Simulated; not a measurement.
Ti$_{16}$H$_{3}$CO (slab)

```
Ti O C H
1.0
     5.87692    0.00000    0.00000
    -2.93846    5.08956    0.00000
     0.00000    0.00000   28.02750
Ti O C H
16 1 1 3
Direct
  0.33333 0.16667 0.30327
  0.33333 0.66667 0.30327
  0.83333 0.16667 0.30327
  0.83333 0.66667 0.30327
  0.16667 0.33333 0.38624
  0.16667 0.83333 0.38624
  0.66667 0.33333 0.38624
  0.66667 0.83333 0.38624
  0.33568 0.17235 0.47253
  0.33566 0.66341 0.47252
  0.83265 0.16642 0.47236
  0.82687 0.66357 0.47256
  0.16208 0.33105 0.55170
  0.16651 0.83320 0.54627
  0.66832 0.33102 0.55174
  0.66822 0.83735 0.55174
  0.49959 0.49971 0.59492
  0.49814 0.49910 0.64648
  0.29366 0.39509 0.65918
  0.60158 0.39867 0.65948
  0.59798 0.70302 0.65946
```

Relaxed with some atoms held in place (force components of up to 0.6 eV/Å remain on those); computed without spin polarisation.

Computed with DFT PBE, scalar-relativistic, plane waves, PAW.

Question: What can the converged valence pseudo-density and electron localisation function tell about the bonding?

Answer: C–H (1.10 Å): ρ at the midpoint is about 2 e/Å³; the ELF climbs to about 1 towards the hydrogen, as it does in any bond to H; a covalent bond by its length.
C–O (1.45 Å): ρ is about 1.9 e/Å³ halfway; the ELF peaks at about 0.85 between the atoms.
Ti–O (2.10 Å): ρ at the midpoint is about 0.48 e/Å³; the ELF peaks at about 0.85 in the valence shell of O, 0.6 Å from its nucleus, and is about 0.15 at the midpoint; no localised pair shows between them.
Ti–Ti (2.69 Å): the density is about 0.24 e/Å³ at the midpoint; the ELF is about 0.20 at the midpoint: no localised pair shows between them.

Question: Does the calculation give a band gap?

Answer: It has no gap at the Fermi level in this calculation.

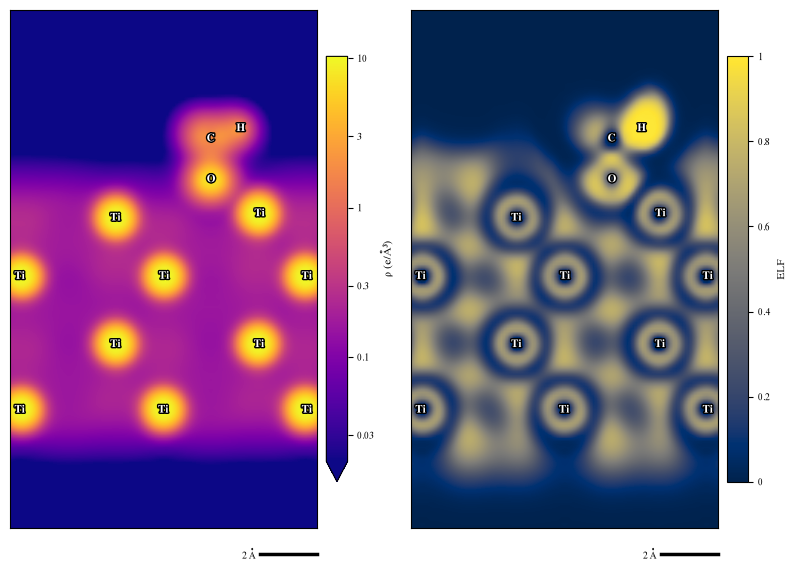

Computed valence pseudo-density and electron localisation function on the (110) plane of the calculation cell, a cut from vacuum to vacuum, in this order. 

The density is the valence pseudo-density of a PAW calculation; it isn't the true density close to the nuclei.

The PBE relaxation behind this (21 atoms in its input) took 12 min of wall time on 4 threads of Intel Xeon 6975P-C (Granite Rapids), with a peak memory of 3.3 GiB. Launch command: `dft run input.yaml --threads 4 --pin off --max-ram 10240MiB --backend cpu --events-out ev --progress --plain --runs-dir out`. The host was shared, and the program was a development build.
